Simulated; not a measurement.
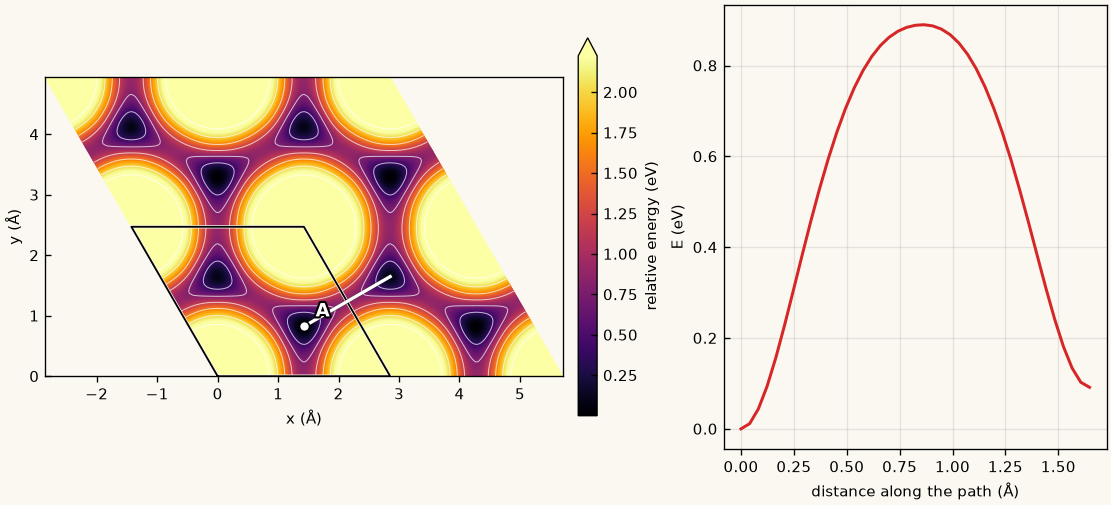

C on an Al(001) slab cut from the P6_3/mmc phase, its upper half relaxed before the scan (36 atoms of substrate and one adsorbate in a 2 × 2 cell). C is moved over the surface cell; relaxed at each place: the height of the adsorbate's atoms; substrate rigid; the origin of the map has the adsorbate above Al33. Places are given modulo a cell vector. The map is drawn in real space over the plane of the surface. Grid: 6 × 6 points; 10 points were computed and 26 follow by symmetry. Places are given in fractions of the 1 × 1 surface cell. Energies are in eV, from the lowest grid point. Level of theory: DFT PBE, scalar-relativistic, plane waves, PAW. Settings: cutoff 420 eV, k-mesh 6×6×1, gaussian smearing 0.1 eV, no spin polarisation.

The picture shows a smooth colour map with a few white contour lines, a line along the lowest path, the outline of one cell of the 2 × 2 shown, one colour for all values above the top of the scale, the energy along the path at the right, the start A. Between grid points the surface is interpolated.

Question: Describe the path and its barrier.

Answer: The easiest path leads from the well at a threefold hollow over a second-layer Al atom, (4/6, 2/6) of the cell vectors to the well at a threefold hollow over a third-layer Al atom, (2/6, 4/6) of the cell vectors, about 0.091 eV higher. Its highest point lies about 0.89 eV above the bottom of the first well on the interpolated surface, at a bridge site between two Al atoms, (0/6, 3/6) of the cell vectors. Seen from the upper well the barrier is about 0.8 eV. This is the barrier on the constrained surface; relaxing the other coordinates would change it.

PAW datasets: the set soft_1.

Time and hardware: the run behind this (37 atoms in its input) took 25 min (wall time) on 4 threads of Arm Neoverse V1. The command was `dft run input.yaml --threads 4 --pin off --max-ram 12288MiB --backend cpu --events-out ev --progress --plain --runs-dir out`. The host was shared with other jobs. The program was a development build.
